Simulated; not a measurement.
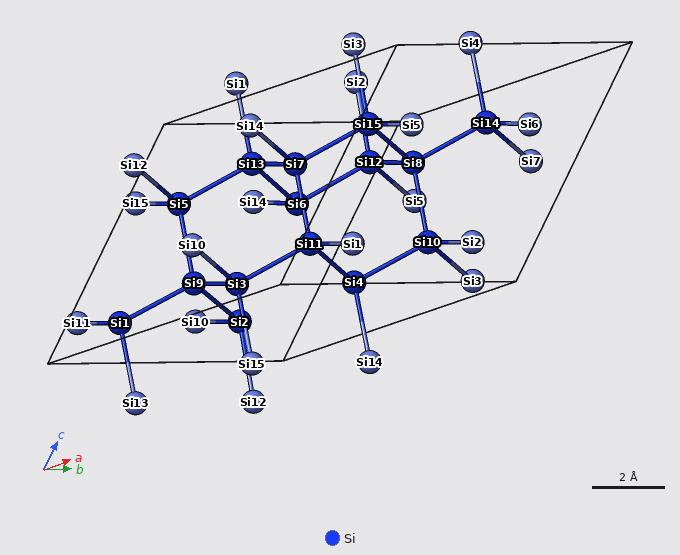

The starting structure (ball-and-stick view of the cell of the calculation, seen at an oblique angle; neighbours outside the cell are drawn fainter; atoms are numbered from 1 in the order of the input).

**Nudged elastic band, with input and output: Si (part 1 of 2)**

System: Si (defect cell, 15 atoms in the cell).
Method: DFT PBEsol, scalar-relativistic, plane waves, PAW, no spin polarisation.

The structure derives from a Materials Project entry. It belongs to a series of runs on one base structure; here: climbing-image band for the jump of Si by 2.28 A. Figures and captions count atoms from 1; the log counts them from 0 in places.

## Log
```
Warning: neb: disabling space-group detection — the band's intermediate images generally break the endpoint symmetry, so no spatial operation reduces the k-mesh or symmetrises the density, except that a semilocal band can use its path's symmetry ahead of convergence; time reversal is kept, so that k and −k are solved as one point where they differ and the mesh holds both, and exact exchange and, on two spinor components, a DFT+U term hold to it where the run has them: on two components no moment then forms, and a state that bears one, which a typed moment (crystal.atoms[].spin; refused beside efield: under a hybrid functional) reaches, can lie lower, under hf by electronvolts; crystal.symmetry.detect: false (a key that needs symmetry detection or time reversal refuses this as the deck is read) with time_reversal: false beside it drops time reversal too
Engine: dft, aarch64-unknown-linux-gnu
Pseudopotentials: kind: paw
Pseudopotential: Si, paw, valence charge 4, recommended cutoff 420 eV (normal), Si.paw
Functional definition: PBEsol
  exchange = pbesol_x
  correlation = pbesol_c
parallel-image band execution: 2 concurrent image workers
NEB image 0
Crystal: 15 atoms, lattice volume = 320.885 Å³
Basis set: ecut = 420 eV, 6231 PW (Γ), exchange–correlation on 108×108×108 points (8 copies of the dense FFT grid, shifted against one another)
Bands: 45, of which v1, the nominal top of the filled ones, is band 30 counted from 1 (29 counted from 0)
Symmetry: 1 space group operations
k-points: 14 of 27 (time reversal used)
Non-local potential: Si, projectors of the file, l = 0: 2, l = 1: 2, l = 2: 2
PAW form: soft (Blöchl's): semilocal exchange-correlation on the pseudo side does not see the compensation charge
PAW frozen core: Si, regenerated for the run's functional, and the local potential with it (the file was generated under x = pbe(κ = 0.804, μ = 0.2195149727645171), c = pbe(β = 0.06672455060314922))
PAW one-centre angular grid: Si, 110 points (default); XC on 64 Gauss nodes
Initial density: superposition of atomic densities (neutral atoms: chi_scale 0, normalization atom), corrected by the library's trained network
Initial wavefunctions: pseudopotential atomic-orbital guess
Functional: x = pbesol(κ = 0.804, μ = 0.12345679012345678), c = pbesol(β = 0.046)
SCF iter   1: F=—  HF=-9319.203945 eV  |F-HF|=—  |Δ(HF+E_count)|=         —  Δρ=3.07e-3  dr2=8.85e-2  ethr=1.77e-3  ⟨swp⟩=7.3  Hψ=3148  notcnv=0  defer=40
preconditioner: auto → Resta (q_TF=auto, 2.063 Å⁻¹)  ε∞=5.6  [insulator: Δε(μ)=0.348 eV  Ē_g=7.512 eV  σ=0.020 eV  W_gap=0.92  n_scr=58 (ndim 8)  ℏωp=16.1 eV  f_vac=0.000  D(μ)=9.64/eV (n_scr^D=64)  ε∞_Penn≈5.6]
SCF iter   2: F=—  HF=-9319.187298 eV  |F-HF|=—  |Δ(HF+E_count)|=   1.66e-2  Δρ=1.73e-3  dr2=2.89e-2  ethr=1.47e-4  ⟨swp⟩=1.6  Hψ=755  notcnv=0  defer=73
SCF iter   3: F=—  HF=-9319.179932 eV  |F-HF|=—  |Δ(HF+E_count)|=   7.37e-3  Δρ=3.50e-4  dr2=5.80e-4  ethr=4.81e-5  ⟨swp⟩=3.3  Hψ=962  notcnv=0  defer=140
SCF iter   4: F=—  HF=-9319.180002 eV  |F-HF|=—  |Δ(HF+E_count)|=   7.05e-5  Δρ=7.67e-5  dr2=4.99e-5  ethr=9.66e-7  ⟨swp⟩=2.2  Hψ=823  notcnv=0  defer=140
SCF iter   5: F=—  HF=-9319.179963 eV  |F-HF|=—  |Δ(HF+E_count)|=   3.93e-5  Δρ=2.14e-5  dr2=1.60e-6  ethr=8.32e-8  ⟨swp⟩=2.4  Hψ=919  notcnv=0  defer=140
SCF iter   6: F=—  HF=-9319.179964 eV  |F-HF|=—  |Δ(HF+E_count)|=   9.46e-7  Δρ=4.38e-6  dr2=1.46e-7  ethr=2.67e-9  ⟨swp⟩=2.0  Hψ=868  notcnv=0  defer=140
SCF iter   7: F=-9319.179964 eV  HF=-9319.179964 eV  |F-HF|=2.20e-8  |Δ(HF+E_count)|=   2.11e-8  Δρ=1.86e-6  dr2=3.51e-8  ethr=1.67e-10  ⟨swp⟩=4.5  Hψ=1912  notcnv=0
SCF 1 converged in 7 iterations: F = -9319.179964 eV  dr2 = 3.51e-8
  greatest PAW one-centre occupation: 0.666 electrons in one spin orbital (limit 2), on the Si atom at site 1 (counted from 0), in its partial waves of l = 0
NSCF: frozen V_eff on 14 k-points
NEB image 4
SCF iter   1: F=—  HF=-9319.203933 eV  |F-HF|=—  |Δ(HF+E_count)|=         —  Δρ=3.07e-3  dr2=8.84e-2  ethr=1.77e-3  ⟨swp⟩=7.1  Hψ=3175  notcnv=0  defer=40
SCF iter   2: F=—  HF=-9319.187312 eV  |F-HF|=—  |Δ(HF+E_count)|=   1.66e-2  Δρ=1.73e-3  dr2=2.89e-2  ethr=1.47e-4  ⟨swp⟩=1.6  Hψ=756  notcnv=0  defer=73
SCF iter   3: F=—  HF=-9319.179955 eV  |F-HF|=—  |Δ(HF+E_count)|=   7.36e-3  Δρ=3.50e-4  dr2=5.79e-4  ethr=4.82e-5  ⟨swp⟩=3.3  Hψ=962  notcnv=0  defer=140
SCF iter   4: F=—  HF=-9319.180025 eV  |F-HF|=—  |Δ(HF+E_count)|=   7.05e-5  Δρ=7.62e-5  dr2=4.95e-5  ethr=9.65e-7  ⟨swp⟩=2.5  Hψ=879  notcnv=0  defer=140
SCF iter   5: F=—  HF=-9319.179963 eV  |F-HF|=—  |Δ(HF+E_count)|=   6.23e-5  Δρ=2.10e-5  dr2=1.56e-6  ethr=8.26e-8  ⟨swp⟩=2.5  Hψ=939  notcnv=0  defer=140
SCF iter   6: F=—  HF=-9319.179964 eV  |F-HF|=—  |Δ(HF+E_count)|=   9.63e-7  Δρ=3.87e-6  dr2=1.09e-7  ethr=2.60e-9  ⟨swp⟩=2.0  Hψ=844  notcnv=0  defer=140
SCF iter   7: F=-9319.179964 eV  HF=-9319.179964 eV  |F-HF|=2.10e-8  |Δ(HF+E_count)|=   2.50e-8  Δρ=1.77e-6  dr2=3.23e-8  ethr=1.67e-10  ⟨swp⟩=4.2  Hψ=1906  notcnv=0
SCF 2 converged in 7 iterations: F = -9319.179964 eV  dr2 = 3.23e-8
  greatest PAW one-centre occupation: 0.666 electrons in one spin orbital (limit 2), on the Si atom at site 8 (counted from 0), in its partial waves of l = 0
NSCF: frozen V_eff on 14 k-points
NEB end point (image 0): max|allowed force component| = 8.050e-3 eV/Å (the criterion of neb.relax_end_points is 1.000e-2)
NEB end point (image 4): max|allowed force component| = 8.037e-3 eV/Å (the criterion of neb.relax_end_points is 1.000e-2)
NEB image 1
SCF iter   1: F=—  HF=-9318.824393 eV  |F-HF|=—  |Δ(HF+E_count)|=         —  Δρ=3.75e-3  dr2=1.99e-1  ethr=1.77e-3  ⟨swp⟩=7.1  Hψ=3231  notcnv=0  defer=33
preconditioner: auto → Resta (q_TF=auto, 2.063 Å⁻¹)  ε∞=5.7  [insulator: Δε(μ)=0.174 eV  Ē_g=7.442 eV  σ=0.020 eV  W_gap=0.87  n_scr=58 (ndim 8)  ℏωp=16.1 eV  f_vac=0.000  D(μ)=9.10/eV (n_scr^D=58)  ε∞_Penn≈5.7]
SCF iter   2: F=—  HF=-9318.783983 eV  |F-HF|=—  |Δ(HF+E_count)|=   4.04e-2  Δρ=2.04e-3  dr2=5.17e-2  ethr=3.32e-4  ⟨swp⟩=1.5  Hψ=749  notcnv=0  defer=81
SCF iter   3: F=—  HF=-9318.771038 eV  |F-HF|=—  |Δ(HF+E_count)|=   1.29e-2  Δρ=6.45e-4  dr2=2.76e-3  ethr=8.61e-5  ⟨swp⟩=3.0  Hψ=867  notcnv=0  defer=140
SCF iter   4: F=—  HF=-9318.771572 eV  |F-HF|=—  |Δ(HF+E_count)|=   5.34e-4  Δρ=4.74e-4  dr2=4.07e-3  ethr=4.59e-6  ⟨swp⟩=2.0  Hψ=838  notcnv=0  defer=140
SCF iter   5: F=—  HF=-9318.770897 eV  |F-HF|=—  |Δ(HF+E_count)|=   6.75e-4  Δρ=9.84e-5  dr2=9.04e-5  ethr=4.59e-6  ⟨swp⟩=2.2  Hψ=748  notcnv=0  defer=140
SCF iter   6: F=—  HF=-9318.770857 eV  |F-HF|=—  |Δ(HF+E_count)|=   4.02e-5  Δρ=4.22e-5  dr2=2.64e-5  ethr=1.51e-7  ⟨swp⟩=2.2  Hψ=954  notcnv=0  defer=140
SCF iter   7: F=—  HF=-9318.770855 eV  |F-HF|=—  |Δ(HF+E_count)|=   1.76e-6  Δρ=1.29e-5  dr2=2.25e-6  ethr=4.41e-8  ⟨swp⟩=1.1  Hψ=492  notcnv=0  defer=140
SCF iter   8: F=-9318.770855 eV  HF=-9318.770855 eV  |F-HF|=7.10e-9  |Δ(HF+E_count)|=   7.85e-8  Δρ=2.21e-6  dr2=2.48e-8  ethr=1.67e-10  ⟨swp⟩=3.0  Hψ=2334  notcnv=0
SCF 3 converged in 8 iterations: F = -9318.770855 eV  dr2 = 2.48e-8
  greatest PAW one-centre occupation: 0.675 electrons in one spin orbital (limit 2), on the Si atom at site 0 (counted from 0), in its partial waves of l = 0
NEB image 2
SCF iter   1: F=—  HF=-9318.415509 eV  |F-HF|=—  |Δ(HF+E_count)|=         —  Δρ=3.73e-3  dr2=1.43e-1  ethr=1.77e-3  ⟨swp⟩=7.0  Hψ=3143  notcnv=0  defer=26
preconditioner: auto → Resta (q_TF=auto, 2.063 Å⁻¹)  ε∞=5.7  [insulator: Δε(μ)=0.080 eV  Ē_g=7.401 eV  σ=0.020 eV  W_gap=0.83  n_scr=58 (ndim 8)  ℏωp=16.1 eV  f_vac=0.000  D(μ)=7.88/eV (n_scr^D=58)  ε∞_Penn≈5.7]
SCF iter   2: F=—  HF=-9318.389144 eV  |F-HF|=—  |Δ(HF+E_count)|=   2.64e-2  Δρ=2.05e-3  dr2=3.61e-2  ethr=2.39e-4  ⟨swp⟩=1.7  Hψ=771  notcnv=0  defer=87
SCF iter   3: F=—  HF=-9318.380445 eV  |F-HF|=—  |Δ(HF+E_count)|=   8.70e-3  Δρ=4.76e-4  dr2=1.55e-3  ethr=6.01e-5  ⟨swp⟩=3.0  Hψ=860  notcnv=0  defer=131
SCF iter   4: F=—  HF=-9318.380339 eV  |F-HF|=—  |Δ(HF+E_count)|=   1.06e-4  Δρ=1.47e-4  dr2=1.21e-4  ethr=2.59e-6  ⟨swp⟩=2.0  Hψ=805  notcnv=0  defer=131
SCF iter   5: F=—  HF=-9318.380376 eV  |F-HF|=—  |Δ(HF+E_count)|=   3.74e-5  Δρ=3.49e-5  dr2=6.40e-6  ethr=2.01e-7  ⟨swp⟩=2.2  Hψ=855  notcnv=0  defer=131
SCF iter   6: F=—  HF=-9318.380318 eV  |F-HF|=—  |Δ(HF+E_count)|=   5.81e-5  Δρ=7.96e-6  dr2=2.91e-7  ethr=1.07e-8  ⟨swp⟩=2.1  Hψ=925  notcnv=0  defer=131
SCF iter   7: F=-9318.380318 eV  HF=-9318.380318 eV  |F-HF|=1.87e-10  |Δ(HF+E_count)|=   1.72e-7  Δρ=1.37e-6  dr2=1.21e-8  ethr=1.67e-10  ⟨swp⟩=4.0  Hψ=1946  notcnv=0
SCF 4 converged in 7 iterations: F = -9318.380318 eV  dr2 = 1.21e-8
  greatest PAW one-centre occupation: 0.685 electrons in one spin orbital (limit 2), on the Si atom at site 0 (counted from 0), in its partial waves of l = 0
NEB image 3
SCF iter   1: F=—  HF=-9318.824366 eV  |F-HF|=—  |Δ(HF+E_count)|=         —  Δρ=3.75e-3  dr2=1.99e-1  ethr=1.77e-3  ⟨swp⟩=7.1  Hψ=3225  notcnv=0  defer=25
SCF iter   2: F=—  HF=-9318.783995 eV  |F-HF|=—  |Δ(HF+E_count)|=   4.04e-2  Δρ=2.04e-3  dr2=5.17e-2  ethr=3.32e-4  ⟨swp⟩=1.4  Hψ=748  notcnv=0  defer=83
SCF iter   3: F=—  HF=-9318.771050 eV  |F-HF|=—  |Δ(HF+E_count)|=   1.29e-2  Δρ=6.44e-4  dr2=2.73e-3  ethr=8.61e-5  ⟨swp⟩=3.0  Hψ=867  notcnv=0  defer=140
SCF iter   4: F=—  HF=-9318.771573 eV  |F-HF|=—  |Δ(HF+E_count)|=   5.23e-4  Δρ=4.69e-4  dr2=3.98e-3  ethr=4.54e-6  ⟨swp⟩=2.0  Hψ=838  notcnv=0  defer=140
SCF iter   5: F=—  HF=-9318.770920 eV  |F-HF|=—  |Δ(HF+E_count)|=   6.53e-4  Δρ=1.02e-4  dr2=1.01e-4  ethr=4.54e-6  ⟨swp⟩=2.2  Hψ=748  notcnv=0  defer=140
SCF iter   6: F=—  HF=-9318.770918 eV  |F-HF|=—  |Δ(HF+E_count)|=   2.44e-6  Δρ=4.20e-5  dr2=2.62e-5  ethr=1.68e-7  ⟨swp⟩=2.0  Hψ=809  notcnv=0  defer=140
SCF iter   7: F=—  HF=-9318.770857 eV  |F-HF|=—  |Δ(HF+E_count)|=   6.05e-5  Δρ=1.29e-5  dr2=2.22e-6  ethr=4.36e-8  ⟨swp⟩=1.0  Hψ=630  notcnv=0  defer=140
SCF iter   8: F=-9318.770857 eV  HF=-9318.770857 eV  |F-HF|=7.46e-9  |Δ(HF+E_count)|=   8.37e-8  Δρ=2.13e-6  dr2=2.34e-8  ethr=1.67e-10  ⟨swp⟩=3.0  Hψ=2304  notcnv=0
SCF 5 converged in 8 iterations: F = -9318.770857 eV  dr2 = 2.34e-8
NEB iter   1: max|band force component| = 5.552e-1 eV/Å  barrier→ = 0.7996 eV  barrier← = 0.7996 eV  Δτ_max = 0.0875 Å  (37 SCF iters)
NEB image 1
Initial density: handed on by an earlier stage of this run
Initial wavefunctions: those handed on with the density
iter 1 solved again at ethr=1.37e-4 eV; its pass at ethr=3.10e-3 eV (dr2=8.20e-2 eV) is discarded
SCF iter   1: F=—  HF=-9319.012086 eV  |F-HF|=—  |Δ(HF+E_count)|=         —  Δρ=3.85e-3  dr2=8.42e-2  ethr=1.37e-4  ⟨swp⟩=7.3  Hψ=3218  notcnv=0  defer=2
preconditioner: auto → Resta (q_TF=auto, 2.063 Å⁻¹)  ε∞=5.6  [insulator: Δε(μ)=0.177 eV  Ē_g=7.455 eV  σ=0.020 eV  W_gap=0.84  n_scr=58 (ndim 8)  ℏωp=16.1 eV  f_vac=0.000  D(μ)=8.14/eV (n_scr^D=58)  ε∞_Penn≈5.6]
SCF iter   2: F=—  HF=-9318.996295 eV  |F-HF|=—  |Δ(HF+E_count)|=   1.58e-2  Δρ=1.82e-3  dr2=9.93e-3  ethr=1.37e-4  ⟨swp⟩=4.1  Hψ=1101  notcnv=0  defer=13
SCF iter   3: F=—  HF=-9318.994850 eV  |F-HF|=—  |Δ(HF+E_count)|=   1.44e-3  Δρ=5.16e-4  dr2=6.66e-4  ethr=1.65e-5  ⟨swp⟩=3.1  Hψ=937  notcnv=0  defer=33
SCF iter   4: F=—  HF=-9318.994807 eV  |F-HF|=—  |Δ(HF+E_count)|=   4.35e-5  Δρ=6.33e-5  dr2=1.92e-5  ethr=1.11e-6  ⟨swp⟩=2.1  Hψ=977  notcnv=0  defer=33
SCF iter   5: F=—  HF=-9318.994763 eV  |F-HF|=—  |Δ(HF+E_count)|=   4.40e-5  Δρ=1.88e-5  dr2=1.64e-6  ethr=3.21e-8  ⟨swp⟩=2.9  Hψ=1018  notcnv=0  defer=33
SCF iter   6: F=-9318.994763 eV  HF=-9318.994763 eV  |F-HF|=1.43e-8  |Δ(HF+E_count)|=   5.17e-7  Δρ=3.64e-6  dr2=9.39e-8  ethr=1.67e-10  ⟨swp⟩=3.1  Hψ=2499  notcnv=0
SCF 6 converged in 6 iterations: F = -9318.994763 eV  dr2 = 9.39e-8
  greatest PAW one-centre occupation: 0.671 electrons in one spin orbital (limit 2), on the Si atom at site 0 (counted from 0), in its partial waves of l = 0
NEB image 2
iter 1 solved again at ethr=1.59e-5 eV; its pass at ethr=3.10e-3 eV (dr2=9.55e-3 eV) is discarded
SCF iter   1: F=—  HF=-9318.458177 eV  |F-HF|=—  |Δ(HF+E_count)|=         —  Δρ=1.51e-3  dr2=1.14e-2  ethr=1.59e-5  ⟨swp⟩=5.1  Hψ=3493  notcnv=0  defer=10
preconditioner: auto → Resta (q_TF=auto, 2.063 Å⁻¹)  ε∞=5.7  [insulator: Δε(μ)=0.022 eV  Ē_g=7.384 eV  σ=0.020 eV  W_gap=0.56  n_scr=58 (ndim 8)  ℏωp=16.1 eV  f_vac=0.000  D(μ)=19.49/eV (n_scr^D=180)  ε∞_Penn≈5.7]
SCF iter   2: F=—  HF=-9318.456180 eV  |F-HF|=—  |Δ(HF+E_count)|=   2.00e-3  Δρ=7.77e-4  dr2=1.71e-3  ethr=1.59e-5  ⟨swp⟩=2.9  Hψ=850  notcnv=0
SCF iter   3: F=—  HF=-9318.455920 eV  |F-HF|=—  |Δ(HF+E_count)|=   2.60e-4  Δρ=1.95e-4  dr2=1.07e-4  ethr=2.84e-6  ⟨swp⟩=2.4  Hψ=964  notcnv=0
SCF iter   4: F=—  HF=-9318.455911 eV  |F-HF|=—  |Δ(HF+E_count)|=   9.09e-6  Δρ=2.71e-5  dr2=3.43e-6  ethr=1.78e-7  ⟨swp⟩=1.9  Hψ=986  notcnv=0
SCF iter   5: F=—  HF=-9318.455850 eV  |F-HF|=—  |Δ(HF+E_count)|=   6.05e-5  Δρ=7.05e-6  dr2=2.24e-7  ethr=5.72e-9  ⟨swp⟩=2.1  Hψ=1059  notcnv=0
SCF iter   6: F=-9318.455850 eV  HF=-9318.455850 eV  |F-HF|=4.50e-9  |Δ(HF+E_count)|=   1.20e-7  Δρ=1.32e-6  dr2=1.32e-8  ethr=1.67e-10  ⟨swp⟩=4.3  Hψ=1948  notcnv=0
SCF 7 converged in 6 iterations: F = -9318.455850 eV  dr2 = 1.32e-8
  greatest PAW one-centre occupation: 0.681 electrons in one spin orbital (limit 2), on the Si atom at site 0 (counted from 0), in its partial waves of l = 0
NEB image 3
iter 1 solved again at ethr=1.37e-4 eV; its pass at ethr=3.10e-3 eV (dr2=8.20e-2 eV) is discarded
SCF iter   1: F=—  HF=-9319.012059 eV  |F-HF|=—  |Δ(HF+E_count)|=         —  Δρ=3.85e-3  dr2=8.41e-2  ethr=1.37e-4  ⟨swp⟩=7.3  Hψ=3228  notcnv=0
SCF iter   2: F=—  HF=-9318.996284 eV  |F-HF|=—  |Δ(HF+E_count)|=   1.58e-2  Δρ=1.82e-3  dr2=9.91e-3  ethr=1.37e-4  ⟨swp⟩=4.0  Hψ=1062  notcnv=0  defer=12
SCF iter   3: F=—  HF=-9318.994839 eV  |F-HF|=—  |Δ(HF+E_count)|=   1.44e-3  Δρ=5.17e-4  dr2=6.67e-4  ethr=1.65e-5  ⟨swp⟩=3.4  Hψ=959  notcnv=0  defer=30
SCF iter   4: F=—  HF=-9318.994798 eV  |F-HF|=—  |Δ(HF+E_count)|=   4.10e-5  Δρ=6.33e-5  dr2=1.94e-5  ethr=1.11e-6  ⟨swp⟩=2.1  Hψ=986  notcnv=0  defer=30
SCF iter   5: F=—  HF=-9318.994768 eV  |F-HF|=—  |Δ(HF+E_count)|=   3.06e-5  Δρ=1.88e-5  dr2=1.64e-6  ethr=3.23e-8  ⟨swp⟩=2.9  Hψ=1014  notcnv=0  defer=30
SCF iter   6: F=-9318.994768 eV  HF=-9318.994768 eV  |F-HF|=1.29e-8  |Δ(HF+E_count)|=   5.20e-7  Δρ=3.60e-6  dr2=9.14e-8  ethr=1.67e-10  ⟨swp⟩=3.1  Hψ=2492  notcnv=0
SCF 8 converged in 6 iterations: F = -9318.994768 eV  dr2 = 9.14e-8
NEB iter   2: max|band force component| = 1.717e-1 eV/Å  barrier→ = 0.7241 eV  barrier← = 0.7241 eV  CI = image 2  Δτ_max = 0.0425 Å  (18 SCF iters)
[... from here on the SCF iterations and repeated set-up lines of each step are left out, up to the last step ...]
NEB image 1
SCF 9 converged in 6 iterations: F = -9319.038113 eV  dr2 = 2.51e-8
NEB image 2
SCF 10 converged in 9 iterations: F = -9318.495168 eV  dr2 = 1.49e-9
NEB image 3
SCF 11 converged in 6 iterations: F = -9319.038119 eV  dr2 = 1.95e-8
NEB iter   3: max|band force component| = 9.309e-2 eV/Å  barrier→ = 0.6848 eV  barrier← = 0.6848 eV  CI = image 2  Δτ_max = 0.1435 Å  (21 SCF iters)
NEB image 1
SCF 12 converged in 7 iterations: F = -9318.895417 eV  dr2 = 7.15e-9
NEB image 2
SCF 13 converged in 7 iterations: F = -9318.242495 eV  dr2 = 5.01e-9
NEB image 3
SCF 14 converged in 7 iterations: F = -9318.895410 eV  dr2 = 7.00e-9
NEB iter   4: max|band force component| = 6.434e-1 eV/Å  barrier→ = 0.9375 eV  barrier← = 0.9375 eV  CI = image 2  Δτ_max = 0.0764 Å  (21 SCF iters)
NEB image 1
SCF 15 converged in 6 iterations: F = -9318.981148 eV  dr2 = 5.65e-8
NEB image 2
SCF 16 converged in 7 iterations: F = -9318.491019 eV  dr2 = 3.50e-9
NEB image 3
SCF 17 converged in 6 iterations: F = -9318.981122 eV  dr2 = 5.80e-8
NEB iter   5: max|band force component| = 2.592e-1 eV/Å  barrier→ = 0.6889 eV  barrier← = 0.6889 eV  CI = image 2  Δτ_max = 0.0415 Å  (19 SCF iters)
NEB image 1
SCF 18 converged in 6 iterations: F = -9319.030118 eV  dr2 = 2.05e-8
NEB image 2
SCF 19 converged in 6 iterations: F = -9318.518665 eV  dr2 = 2.13e-8
NEB image 3
SCF 20 converged in 6 iterations: F = -9319.030151 eV  dr2 = 2.11e-8
NEB iter   6: max|band force component| = 1.037e-1 eV/Å  barrier→ = 0.6613 eV  barrier← = 0.6613 eV  CI = image 2  Δτ_max = 0.0168 Å  (18 SCF iters)
NEB image 1
iter 1 solved again at ethr=2.97e-6 eV; its pass at ethr=3.10e-3 eV (dr2=1.78e-3 eV) is discarded
SCF iter   1: F=—  HF=-9319.019265 eV  |F-HF|=—  |Δ(HF+E_count)|=         —  Δρ=5.77e-4  dr2=1.93e-3  ethr=2.97e-6  ⟨swp⟩=5.6  Hψ=3094  notcnv=0
preconditioner: auto → Resta (q_TF=auto, 2.063 Å⁻¹)  ε∞=5.6  [insulator: Δε(μ)=0.207 eV  Ē_g=7.450 eV  σ=0.020 eV  W_gap=0.84  n_scr=58 (ndim 8)  ℏωp=16.1 eV  f_vac=0.000  D(μ)=8.40/eV (n_scr^D=58)  ε∞_Penn≈5.6]
SCF iter   2: F=—  HF=-9319.018880 eV  |F-HF|=—  |Δ(HF+E_count)|=   3.84e-4  Δρ=3.28e-4  dr2=5.73e-4  ethr=2.97e-6  ⟨swp⟩=1.0  Hψ=630  notcnv=0
SCF iter   3: F=—  HF=-9319.018726 eV  |F-HF|=—  |Δ(HF+E_count)|=   1.54e-4  Δρ=4.56e-5  dr2=1.30e-5  ethr=9.56e-7  ⟨swp⟩=2.8  Hψ=976  notcnv=0
SCF iter   4: F=—  HF=-9319.018670 eV  |F-HF|=—  |Δ(HF+E_count)|=   5.62e-5  Δρ=1.66e-5  dr2=1.42e-6  ethr=2.17e-8  ⟨swp⟩=2.6  Hψ=1071  notcnv=0
SCF iter   5: F=-9319.018670 eV  HF=-9319.018670 eV  |F-HF|=1.12e-8  |Δ(HF+E_count)|=   1.20e-7  Δρ=3.29e-6  dr2=7.50e-8  ethr=1.67e-10  ⟨swp⟩=3.0  Hψ=2515  notcnv=0
SCF 21 converged in 5 iterations: F = -9319.018670 eV  dr2 = 7.50e-8
NEB image 2
iter 1 solved again at ethr=1.54e-7 eV; its pass at ethr=3.10e-3 eV (dr2=9.26e-5 eV) is discarded
```

Timing: the PBEsol path search behind this (15 atoms in its input) needed 2.2 min on 4 threads of Arm Neoverse V2, with a peak memory of 1.1 GiB. Command: `dft run input.yaml --threads 4 --pin off --max-ram 10240MiB --backend cpu --events-out ev --progress --plain --runs-dir out`. The host was shared with other jobs. The program was a development build.
